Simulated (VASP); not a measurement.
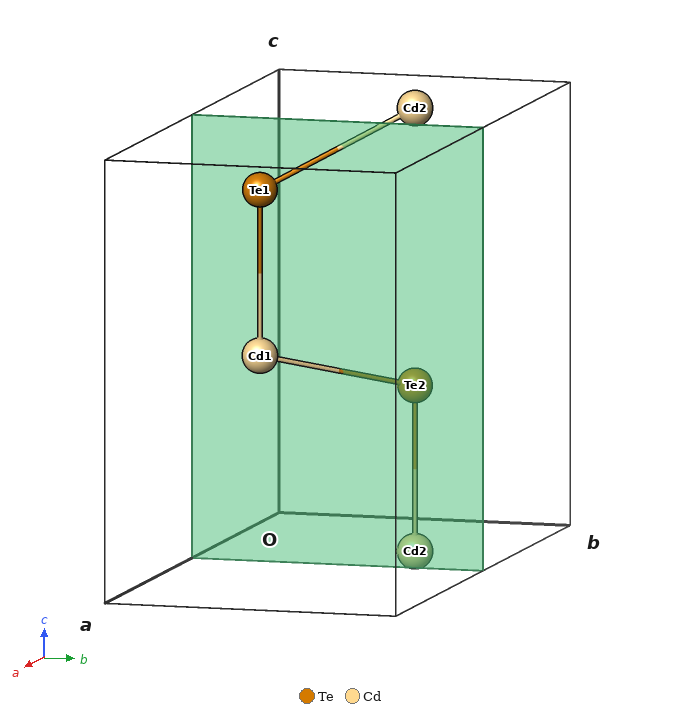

For CdTe, a cell listed in the Materials Project, as set up for an electronic-structure calculation: the shaded plane is a symmetry element of the crystal. Symmetry computed with spglib at a tolerance of 0.002 Å; standard conventional cell.

a = 4.633 Å, b = 4.633 Å, c = 7.602 Å, α = 90.00°, β = 90.00°, γ = 120.00°.

```
atom       x       y       z
 Te1  0.6667  0.3333  0.8746
 Te2  0.3333  0.6667  0.3746
 Cd1  0.6667  0.3333  0.5004
 Cd2  0.3333  0.6667  0.0004
```

Is it a mirror or a glide plane, and what is the operation?

It is a glide plane with glide vector (0, 1/2, 1/2), parallel to (1 0 0), through (1/2, 1/2, 1/2): x, y, z → −x+1, −x+y+1, z+1/2.

Onto which atom does it carry each atom (up to whole multiples of a, b and c)?

Te1 → Te2, Te2 → Te1, Cd1 → Cd2, Cd2 → Cd1.

What is the crystal's space group?

P6₃mc, No. 186.

The PBEsol single point behind this (4 atoms in its input) needed 88 s of wall time on one MPI rank of Intel Xeon Platinum 8259CL (Skylake/Cascade Lake). Command: `mpirun -np 1 vasp_std > vasp.out`. The host was shared, so the time is rough.
